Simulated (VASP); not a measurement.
**Optical-spectrum calculation of HfO2 (part 2 of 4)**

HfO2 (P2₁2₁2, 12 atoms in the cell); Kohn-Sham DFT of a periodic cell, PBE, VASP PAW PBE potentials, recommended, no spin polarisation (VASP 6.6.1); cutoff 520 eV, 4×4×5 k-mesh, Gaussian smearing of 0.02 eV. The structure derives from a Materials Project entry.

Geometry of the input (Å; fractional positions):
```
5.0803  0.0000  0.0000
0.0000  5.1649  0.0000
0.0000  0.0000  4.8909
Hf 0.2226  0.7818  0.2721
Hf 0.7226  0.7182  0.7279
Hf 0.7774  0.2182  0.2721
Hf 0.2774  0.2818  0.7279
O  0.1868  0.1636  0.1045
O  0.6868  0.3364  0.8955
O  0.8132  0.8364  0.1045
O  0.3132  0.6636  0.8955
O  0.0000  0.5000  0.4891
O  0.5000  0.0000  0.5109
O  0.0000  0.0000  0.5756
O  0.5000  0.5000  0.4244
```

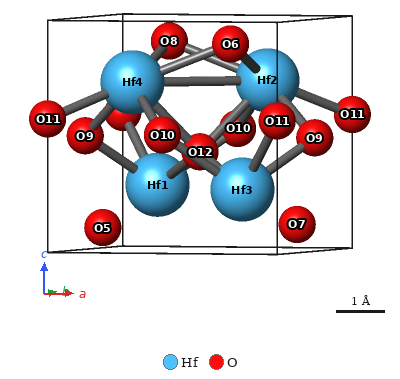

Figure 1. The structure as given in the input (ball-and-stick view of the cell of the calculation, seen at an oblique angle; atoms are numbered from 1 in the order of the input).

Parts of OUTCAR, continued:
```
 k-point     2 :       0.2500    0.0000    0.0000
  band No.  band energies     occupation
      1     -25.7236      2.00000
      2     -25.6986      2.00000
      3     -25.6849      2.00000
      4     -25.5156      2.00000
      5     -25.4695      2.00000
      6     -25.4172      2.00000
      7     -25.4069      2.00000
      8     -25.3673      2.00000
      9     -25.3576      2.00000
     10     -25.2705      2.00000
     11     -25.2058      2.00000
     12     -25.1771      2.00000
     13     -14.3193      2.00000
     14     -13.2786      2.00000
     15     -12.8635      2.00000
     16     -12.8181      2.00000
     17     -12.3365      2.00000
     18     -12.1680      2.00000
     19     -11.8919      2.00000
     20     -11.8592      2.00000
     21      -1.5267      2.00000
     22      -1.3755      2.00000
     23      -0.9826      2.00000
     24      -0.7188      2.00000
     25      -0.2952      2.00000
     26      -0.0348      2.00000
     27       0.1398      2.00000
     28       0.2091      2.00000
     29       0.6142      2.00000
     30       0.7433      2.00000
     31       1.0751      2.00000
     32       1.2689      2.00000
     33       1.3302      2.00000
     34       1.6148      2.00000
     35       1.9170      2.00000
     36       2.0747      2.00000
     37       2.2980      2.00000
     38       2.3946      2.00000
     39       2.7193      2.00000
     40       2.8828      2.00000
     41       3.0271      2.00000
     42       3.6248      2.00000
     43       3.6269      2.00000
     44       3.7882      2.00000
     45       8.2182      0.00000
     46       8.7938      0.00000
     47       9.3629      0.00000
     48       9.4485      0.00000
     49       9.5232      0.00000
     50      10.0485      0.00000
     51      10.0825      0.00000
     52      10.4979      0.00000
     53      10.6409      0.00000
     54      11.2397      0.00000
     55      11.3617      0.00000
     56      11.6214      0.00000

 k-point     3 :       0.5000    0.0000    0.0000
  band No.  band energies     occupation
      1     -25.6590      2.00000
      2     -25.6590      2.00000
      3     -25.5924      2.00000
      4     -25.5924      2.00000
      5     -25.4706      2.00000
      6     -25.4706      2.00000
      7     -25.4179      2.00000
      8     -25.4179      2.00000
      9     -25.3190      2.00000
     10     -25.3190      2.00000
     11     -25.2005      2.00000
     12     -25.2005      2.00000
     13     -13.7342      2.00000
     14     -13.7342      2.00000
     15     -12.8571      2.00000
     16     -12.8571      2.00000
     17     -12.2621      2.00000
     18     -12.2621      2.00000
     19     -11.8934      2.00000
     20     -11.8934      2.00000
     21      -1.4215      2.00000
     22      -1.4215      2.00000
     23      -0.6170      2.00000
     24      -0.6170      2.00000
     25       0.0424      2.00000
     26       0.0424      2.00000
     27       0.1430      2.00000
     28       0.1430      2.00000
     29       0.4618      2.00000
     30       0.4618      2.00000
     31       1.1018      2.00000
     32       1.1018      2.00000
     33       1.2822      2.00000
     34       1.2822      2.00000
     35       1.6390      2.00000
     36       1.6390      2.00000
     37       2.2877      2.00000
     38       2.2877      2.00000
     39       2.8715      2.00000
     40       2.8715      2.00000
     41       3.3995      2.00000
     42       3.3995      2.00000
     43       3.7271      2.00000
     44       3.7271      2.00000
     45       8.5951      0.00000
     46       8.5951      0.00000
     47       9.5475      0.00000
     48       9.5475      0.00000
     49       9.7478      0.00000
     50       9.7478      0.00000
     51      10.2257      0.00000
     52      10.2257      0.00000
     53      10.9487      0.00000
     54      10.9487      0.00000
     55      11.5315      0.00000
     56      11.5315      0.00000

 k-point     4 :       0.0000    0.2500    0.0000
  band No.  band energies     occupation
      1     -25.7224      2.00000
      2     -25.6965      2.00000
      3     -25.6802      2.00000
      4     -25.5205      2.00000
      5     -25.4550      2.00000
      6     -25.4269      2.00000
      7     -25.3952      2.00000
      8     -25.3735      2.00000
      9     -25.3570      2.00000
     10     -25.2726      2.00000
     11     -25.2043      2.00000
     12     -25.1909      2.00000
     13     -14.3083      2.00000
     14     -13.2616      2.00000
     15     -12.8480      2.00000
     16     -12.7618      2.00000
     17     -12.3716      2.00000
     18     -12.1743      2.00000
     19     -11.9243      2.00000
     20     -11.9008      2.00000
     21      -1.4364      2.00000
     22      -1.3760      2.00000
     23      -1.1324      2.00000
     24      -0.8559      2.00000
     25      -0.3573      2.00000
     26       0.0162      2.00000
     27       0.0605      2.00000
     28       0.2891      2.00000
     29       0.5024      2.00000
     30       0.9297      2.00000
     31       0.9655      2.00000
     32       1.2386      2.00000
     33       1.4643      2.00000
     34       1.6531      2.00000
     35       1.8329      2.00000
     36       2.0686      2.00000
     37       2.4200      2.00000
     38       2.5363      2.00000
     39       2.7957      2.00000
     40       2.9263      2.00000
     41       3.0348      2.00000
     42       3.5928      2.00000
     43       3.6606      2.00000
     44       3.8021      2.00000
     45       8.1902      0.00000
     46       8.6966      0.00000
     47       9.2898      0.00000
     48       9.3841      0.00000
     49       9.5257      0.00000
     50      10.0217      0.00000
     51      10.1329      0.00000
     52      10.5903      0.00000
     53      10.7798      0.00000
     54      11.0150      0.00000
     55      11.3052      0.00000
     56      11.5007      0.00000

 k-point     5 :       0.2500    0.2500    0.0000
  band No.  band energies     occupation
      1     -25.7002      2.00000
      2     -25.6689      2.00000
      3     -25.6554      2.00000
      4     -25.5504      2.00000
      5     -25.4405      2.00000
      6     -25.4288      2.00000
      7     -25.4030      2.00000
      8     -25.3985      2.00000
      9     -25.3714      2.00000
     10     -25.3020      2.00000
     11     -25.2108      2.00000
     12     -25.1819      2.00000
     13     -14.0930      2.00000
     14     -13.3019      2.00000
     15     -12.8795      2.00000
     16     -12.7492      2.00000
     17     -12.4020      2.00000
     18     -12.1626      2.00000
     19     -12.0587      2.00000
     20     -11.8843      2.00000
     21      -1.2422      2.00000
     22      -1.1299      2.00000
     23      -0.9360      2.00000
     24      -0.6740      2.00000
     25      -0.4384      2.00000
     26      -0.0926      2.00000
     27      -0.0309      2.00000
     28       0.0136      2.00000
     29       0.4814      2.00000
     30       0.8836      2.00000
     31       1.1250      2.00000
     32       1.2434      2.00000
     33       1.3706      2.00000
     34       1.6616      2.00000
     35       1.8591      2.00000
     36       1.9222      2.00000
     37       2.2795      2.00000
     38       2.4124      2.00000
     39       2.4880      2.00000
     40       2.7983      2.00000
     41       3.0539      2.00000
     42       3.5131      2.00000
     43       3.6513      2.00000
     44       3.7219      2.00000
     45       8.3040      0.00000
     46       8.8599      0.00000
     47       9.3425      0.00000
     48       9.4272      0.00000
     49       9.6843      0.00000
     50       9.9229      0.00000
     51      10.1938      0.00000
     52      10.5235      0.00000
     53      10.6578      0.00000
     54      11.0159      0.00000
     55      11.3378      0.00000
     56      11.6350      0.00000

 [... the levels of 18 k-points are left out ...]

 k-point    24 :       0.5000    0.2500    0.4000
  band No.  band energies     occupation
      1     -25.7365      2.00000
      2     -25.7365      2.00000
      3     -25.6672      2.00000
      4     -25.6672      2.00000
      5     -25.4136      2.00000
      6     -25.4136      2.00000
      7     -25.3496      2.00000
      8     -25.3496      2.00000
      9     -25.3034      2.00000
     10     -25.3034      2.00000
     11     -25.1982      2.00000
     12     -25.1982      2.00000
     13     -13.5107      2.00000
     14     -13.5107      2.00000
     15     -12.9153      2.00000
     16     -12.9153      2.00000
     17     -12.2305      2.00000
     18     -12.2305      2.00000
     19     -12.0322      2.00000
     20     -12.0322      2.00000
     21      -1.1758      2.00000
     22      -1.1758      2.00000
     23      -0.7627      2.00000
     24      -0.7627      2.00000
     25      -0.4843      2.00000
     26      -0.4843      2.00000
     27      -0.0256      2.00000
     28      -0.0256      2.00000
     29       0.7528      2.00000
     30       0.7528      2.00000
     31       1.2517      2.00000
     32       1.2517      2.00000
     33       1.5886      2.00000
     34       1.5886      2.00000
     35       1.9516      2.00000
     36       1.9516      2.00000
     37       2.2299      2.00000
     38       2.2299      2.00000
     39       2.6058      2.00000
     40       2.6058      2.00000
     41       2.9435      2.00000
     42       2.9435      2.00000
     43       3.6995      2.00000
     44       3.6995      2.00000
     45       8.7792      0.00000
     46       8.7792      0.00000
     47       9.2062      0.00000
     48       9.2062      0.00000
     49       9.6533      0.00000
     50       9.6533      0.00000
     51      10.0174      0.00000
     52      10.0174      0.00000
     53      10.6146      0.00000
     54      10.6146      0.00000
     55      11.3057      0.00000
     56      11.3057      0.00000

 [... further k-points ...]

 [bands above 56 left out]

------------------------ aborting loop because EDIFF is reached ----------------------------------------

  FORCE on cell =-STRESS in cart. coord.  units (eV):
  Direction    XX          YY          ZZ          XY          YZ          ZX
  --------------------------------------------------------------------------------------
  -------------------------------------------------------------------------------------
  Total        4.9240605      5.2425631      5.5284056      0.0000000      0.0000000      0.0000000
  in kB       61.4747022     65.4510648     69.0196813      0.0000000      0.0000000      0.0000000
  external PRESSURE =      65.3151495 kB  Pullay stress =       0.0000000 kB

 VOLUME and BASIS-vectors are now :
 -----------------------------------------------------------------------------
  energy-cutoff  :      520.00
  volume of cell :      128.33
      direct lattice vectors                 reciprocal lattice vectors
     5.080319400  0.000000000  0.000000000     0.196838018  0.000000000  0.000000000
     0.000000000  5.164867450  0.000000000     0.000000000  0.193615811  0.000000000
     0.000000000  0.000000000  4.890883650     0.000000000  0.000000000  0.204462030

 POSITION                                       TOTAL-FORCE (eV/Angst)
 -----------------------------------------------------------------------------------
      1.13083      4.03789      1.33065         0.024472     -0.012960     -0.000332
      3.67099      3.70941      3.56023         0.024472      0.012960      0.000332
      3.94949      1.12698      1.33065        -0.024472      0.012960     -0.000332
      1.40933      1.45546      3.56023        -0.024472     -0.012960      0.000332
      0.94908      0.84522      0.51127         0.013389      0.025750      0.101220
      3.48924      1.73721      4.37962         0.013389     -0.025750     -0.101220
      4.13124      4.31964      0.51127        -0.013389     -0.025750      0.101220
      1.59108      3.42766      4.37962        -0.013389      0.025750     -0.101220
      0.00000      2.58243      2.39191         0.000000      0.000000     -0.002919
      2.54016      0.00000      2.49898         0.000000      0.000000      0.002919
      0.00000      0.00000      2.81531         0.000000      0.000000      0.097693
      2.54016      2.58243      2.07557         0.000000      0.000000     -0.097693
 -----------------------------------------------------------------------------------
    total drift:                               -0.000000     -0.000000      0.000000

  FREE ENERGIE OF THE ION-ELECTRON SYSTEM (eV)
  ---------------------------------------------------
  free  energy   TOTEN  =      -120.8946013136 eV

  energy  without entropy=     -120.8946013136  energy(sigma->0) =     -120.89460131

 electrical conductivity sigma (Mega S m-1) (frequency dependency in vasprun.xml)
  --------------------------------------------------------------------------------------
       0.000       0.000       0.000
       0.000       0.000       0.000
       0.000       0.000       0.000

  frequency dependent IMAGINARY DIELECTRIC FUNCTION (independent particle, no local field effects) density-density
     E(ev)      X         Y         Z        XY        YZ        ZX
  --------------------------------------------------------------------------------------------------------------
     0.00000     0.00000    -0.00000     0.00000     0.00000     0.00000     0.00000
     0.62854     0.00000     0.00000     0.00000     0.00000     0.00000     0.00000
     1.25707     0.00000     0.00000     0.00000     0.00000     0.00000     0.00000
     1.88561     0.00000     0.00000     0.00000     0.00000     0.00000     0.00000
     2.51415     0.00000     0.00000     0.00000     0.00000     0.00000     0.00000
     3.14269     0.00000     0.00000     0.00000     0.00000     0.00000     0.00000
     3.77122     0.00000     0.00000     0.00000     0.00000     0.00000     0.00000
     4.39976     0.38179     0.46145     0.05543     0.00000     0.00000     0.00000
     5.02830     0.68623     1.41271     1.49874     0.00000     0.00000     0.00000
     5.65684     3.56928     4.02471     5.83379     0.00000     0.00000     0.00000
     6.28537     4.41633     3.77505     9.29062     0.00000     0.00000     0.00000
     6.91391     7.12156     6.54257     6.06856     0.00000     0.00000     0.00000
     7.54245     7.02605     8.58235     6.25154     0.00000     0.00000     0.00000
     8.17099     5.07757     6.90627     9.29893     0.00000     0.00000     0.00000
     8.79952     6.82962     7.51041     7.69603     0.00000     0.00000     0.00000
     9.42806     8.97322     8.28329     5.61686     0.00000     0.00000     0.00000
    10.05660     7.16376     6.92589     5.11141     0.00000     0.00000     0.00000
    10.68514     6.01024     5.87443     5.28029     0.00000     0.00000     0.00000
    11.31367     4.85938     6.02850     9.65348     0.00000     0.00000     0.00000
    11.94221     3.84264     4.53125     3.15194     0.00000     0.00000     0.00000
    12.57075     1.92142     2.05462     2.96939     0.00000     0.00000     0.00000
    13.19929     2.15073     1.94900     3.51630     0.00000     0.00000     0.00000
    13.82782     1.25732     0.86290     0.99207     0.00000     0.00000     0.00000
    14.45636     0.68693     1.06493     1.39186     0.00000     0.00000     0.00000
    15.08490     0.64234     0.78287     0.82996     0.00000     0.00000     0.00000
    15.71343     0.98766     1.29281     1.27366     0.00000     0.00000     0.00000
    16.34197     1.46191     0.98102     1.05585     0.00000     0.00000     0.00000
    16.97051     0.96118     1.44896     1.29770     0.00000     0.00000     0.00000
    17.59905     0.94199     0.94454     0.63577     0.00000     0.00000     0.00000
    18.22758     0.90476     0.86899     1.30684     0.00000     0.00000     0.00000
    18.85612     1.38334     1.04496     1.27780     0.00000     0.00000     0.00000
    19.48466     1.60495     1.29082     1.33618     0.00000     0.00000     0.00000
    20.11320     0.92211     1.02060     1.37429     0.00000     0.00000     0.00000
    20.74173     1.21232     1.33355     1.58409     0.00000     0.00000     0.00000
    21.37027     1.23354     1.30199     1.46012     0.00000     0.00000     0.00000
    21.99881     1.26490     1.30848     1.63608     0.00000     0.00000     0.00000
    22.62735     2.05428     1.47019     1.28108     0.00000     0.00000     0.00000
    23.25588     1.32221     1.36239     0.85181     0.00000     0.00000     0.00000
    23.88442     0.88213     1.03091     0.87095     0.00000     0.00000     0.00000
    24.51296     0.68707     0.59546     0.74425     0.00000     0.00000     0.00000
    25.14150     0.24347     0.26338     0.22662     0.00000     0.00000     0.00000
    25.77003     0.25936     0.34303     0.21567     0.00000     0.00000     0.00000
    26.39857     0.24331     0.28544     0.29212     0.00000     0.00000     0.00000
    27.02711     0.05973     0.07208     0.05796     0.00000     0.00000     0.00000
    27.65565     0.02602     0.05872     0.02721     0.00000     0.00000     0.00000
```

Timing: the VASP run behind this (12 atoms in its input) took 9.9 min (wall time) on one MPI rank of AMD EPYC 7571. Launch command: `mpirun -np 1 vasp_std > vasp.out`. The host was shared with other jobs, which can slow a run.
